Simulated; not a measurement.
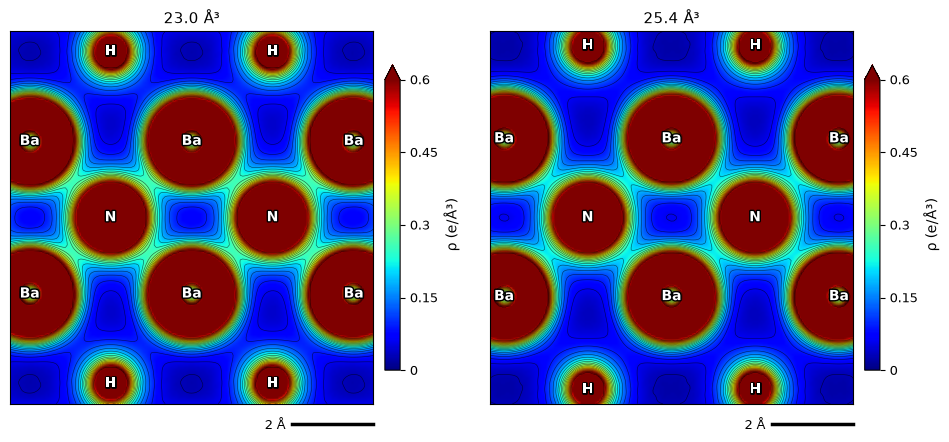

Ba$_{2}$HN. The valence charge density (pseudo) of cells scaled evenly to different volumes (given per atom above each panel), on the (110) plane of each (indices in the axes of the cell below), at one length scale and on one colour scale.

Computed with DFT, PBEsol, PAW with the program's default frozen-core files, scalar-relativistic.

The largest cell:

```
Ba H N
1.0
     4.10496    0.00000    0.00000
    -2.05248    1.18500    6.96498
     2.05248   -3.55500    0.00000
Ba H N
2 1 1
Direct
  0.24004 0.72012 0.24004
  0.75996 0.27988 0.75996
  0.00000 0.00000 0.00000
  0.50000 0.50000 0.50000
```

| volume (Å³/atom) | Ba–N contact in the plane (Å) | ρ at its midpoint (e/Å³) | pressure (GPa) | gap on the mesh (eV) | 
| --- | --- | --- | --- | --- |
| 23.01 | 2.731 | 0.271 | −0.1 | 1.01 | 
| 24.45 | 2.787 | ? | ? | ? | 
| 25.41 | 2.823 | 0.228 | −4.0 | 1.17 | 

**What values belong in the row with question marks?**

Over the known rows ln ρ falls by 1.88 per Å of Ba–N distance (the line through the two), which gives 0.244 e/Å³ at 2.787 Å; the calculation gives 0.244 e/Å³. For the pressure, a straight line in volume between the neighbouring rows gives −2.4 GPa; the calculation gives −2.7. For the gap on the mesh, a straight line in volume between the neighbouring rows gives 1.11 eV; the calculation gives 1.12.

Cost: 3 timed runs behind this (inputs of 4 atoms) took 14 to 15 s of wall time each, on one thread of Arm Neoverse V1. Launch command: `dft run input.yaml --threads 1 --pin off --max-ram 4096MiB --backend cpu --events-out ev --progress --plain --runs-dir out`. The hosts were shared, so the times are rough. The program was a development build.
